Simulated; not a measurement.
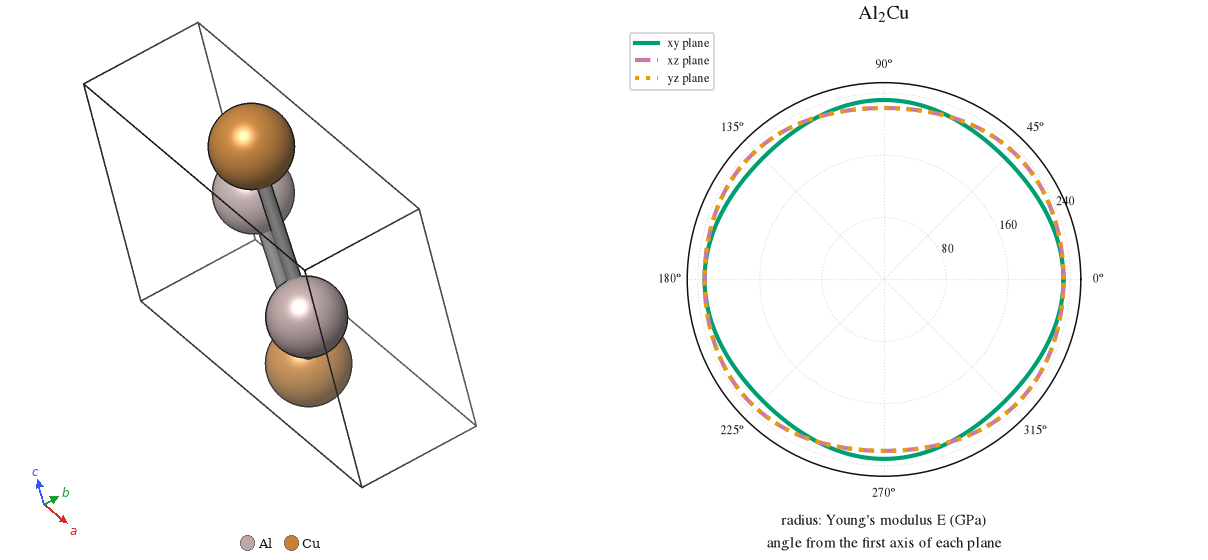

The figure shows the Young's modulus as a function of direction in the xy, xz and yz planes for Al₂Cu, space group Fm-3m (No. 225). The cell is drawn beside the plot.

Starting cell:
```yaml
crystal:
  lattice:
    - [-1.88681, 1.88681, 2.66836]
    - [1.88681, -1.88681, 2.66836]
    - [1.88681, 1.88681, -2.66836]
  atoms:
    - { symbol: Al, position: [0.75000, 0.25000, 0.50000] }
    - { symbol: Al, position: [0.25000, 0.75000, 0.50000] }
    - { symbol: Cu, position: [0.50000, 0.50000, 0.00000] }
```

Computed with an electronic-structure code: elastic stress-strain coefficients at zero temperature from small strains of the given cell, Voigt order xx yy zz yz xz xy, Cartesian axes of the cell vectors; plane waves with PAW datasets, Γ-centred k mesh. Level: PBEsol, no spin polarisation.

wave cutoff 420 eV; k mesh 16×16×16; occupations Fermi–Dirac; smearing width 0.15 eV; ions relaxed; strain amplitude 0.005.

This calculation gives: bulk modulus 239.0 GPa, shear modulus 85.5 GPa, least Young's modulus over all directions 220.9 GPa and largest 234.7 GPa.

Now the cell is expanded by 8.6 % in volume, to 13.75 Å³/atom. Predict the effect.

The bulk modulus falls from 239.0 to 177.3 GPa (−26 %), the shear modulus falls from 85.5 to 75.7 GPa (−11 %), the least Young's modulus over all directions falls from 220.9 to 184.2 GPa (−17 %) and the largest falls from 234.7 to 209.1 GPa (−11 %). The shift of the bulk modulus amounts to a pressure derivative K′ = −d ln K/d ln V of 3.64.

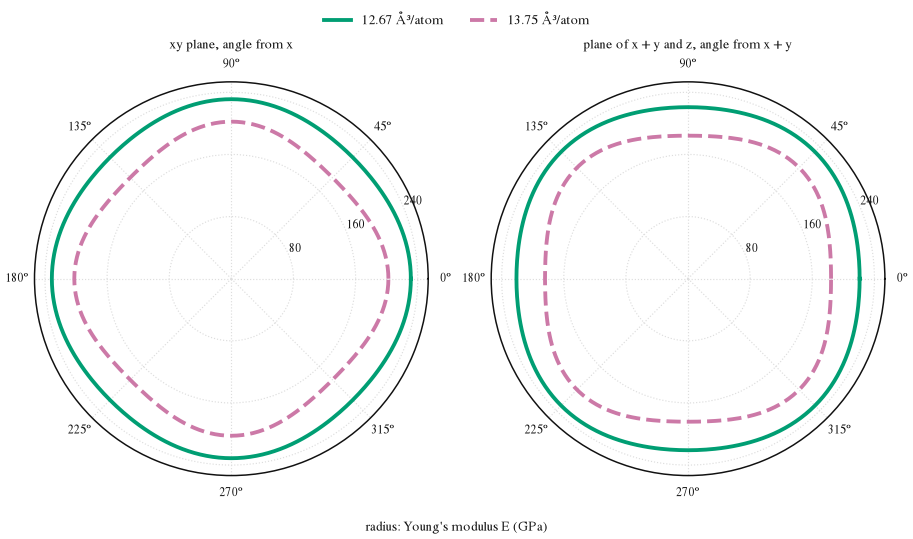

The two results together.

For both, limits of the calculation: metal sensitive to the k mesh.

Timing: of two timed runs behind this (PBEsol elastic-constant; inputs of 3 atoms), the shorter took 3.5 min of wall time and the longer 3.6 min, on one thread of Intel Xeon Platinum 8375C (Ice Lake). Launch command: `dft run input.yaml --threads 1 --pin off --max-ram 3072MiB --backend cpu --events-out ev --progress --plain --runs-dir out`. The hosts were shared, and the program was a development build.
